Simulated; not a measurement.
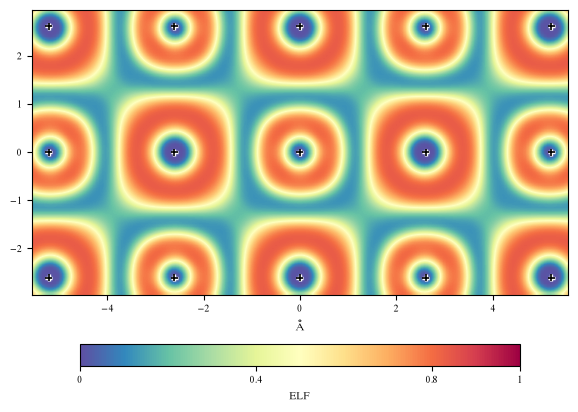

The ELF on a plane through atoms (crosses mark nuclei in the plane).

Theory: DFT PBEsol, scalar-relativistic, plane waves, PAW.

Candidates:
A. Si2Ni, a = 5.39 Å, b = 5.39 Å, c = 5.39 Å, α = 90.00°, β = 90.00°, γ = 90.00°. Space group Fm-3m; computed without spin polarisation.
B. ZrS, a = 5.22 Å, b = 5.22 Å, c = 5.22 Å, α = 90.00°, β = 90.00°, γ = 90.00°. Space group Fm-3m; changed on purpose from its base cell (volume × 1.03); computed pressure about −4 GPa in this cell.

Question: Which candidate gave the map?

Answer: Candidate B: ZrS on the (010) plane of the conventional cell, which holds Zr and S. Zr–S (2.61 Å): the ELF peaks at about 0.85 in the valence shell of S, 0.8 Å from its nucleus, and is about 0.25 at the midpoint: no localised pair shows between them.

Timing: of two timed runs behind this (PBEsol single point; inputs of 2 to 3 atoms), the shorter took 8.6 s of wall time and the longer 42 s, on one thread of Arm Neoverse V1 or Intel Xeon Platinum 8259CL (Skylake/Cascade Lake). The hosts were shared, and the program was a development build.
